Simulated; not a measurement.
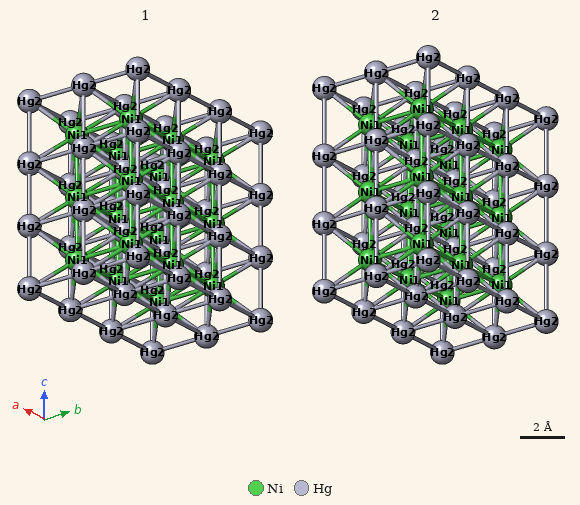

Two geometries of crystalline NiHg: one is the relaxed structure, the other was perturbed away from it. The picture is a ball-and-stick view of the cell of the calculation, repeated 3 × 2 × 3 with one cell outlined, seen from a free direction.

The calculation used DFT PBEsol, scalar-relativistic, plane waves, PAW. Set-up: plane-wave cutoff 420 eV; k-point mesh 14 × 14 × 14; occupations gaussian; smearing width 0.1 eV; no spin polarisation.

Question: Which is the distorted one, and what does the distortion cost?

Answer: Structure 2 is the perturbed one. Biaxial strain in the a–b plane, −4.0 %, is applied. The c axis and the atoms are relaxed. Cell: a = b 3.088 → 2.965 Å (−4.0 %), c 3.090 → 3.345 Å (+8.2 %). Volume −0.2 %. The atoms keep their places relative to the cell (all moves are under 0.005 Å). Near-neighbour distances before and after: Ni–Ni 3.089 → 2.965 to 3.345 Å, Hg–Hg 3.089 → 2.965 to 3.345 Å, Hg–Ni 2.675 → 2.682 Å. The space group (tolerance 0.01 Å) goes from Pm-3m (No. 221) to P4/mmm (No. 123). The energy rises by 3.6 meV per atom. Pressure: 0.0 GPa before, 0.7 GPa after. The principal stresses (compression positive) are 0.0 GPa along c and 1.0 GPa across it.

Wall times with 2 atoms in the input, where recorded: PBEsol single point, 6.8 s; PBEsol cell relaxation, 2.5 min. They ran on one thread (processor not recorded). The times give a sense of scale, and aren't a controlled comparison. The program was a development build.
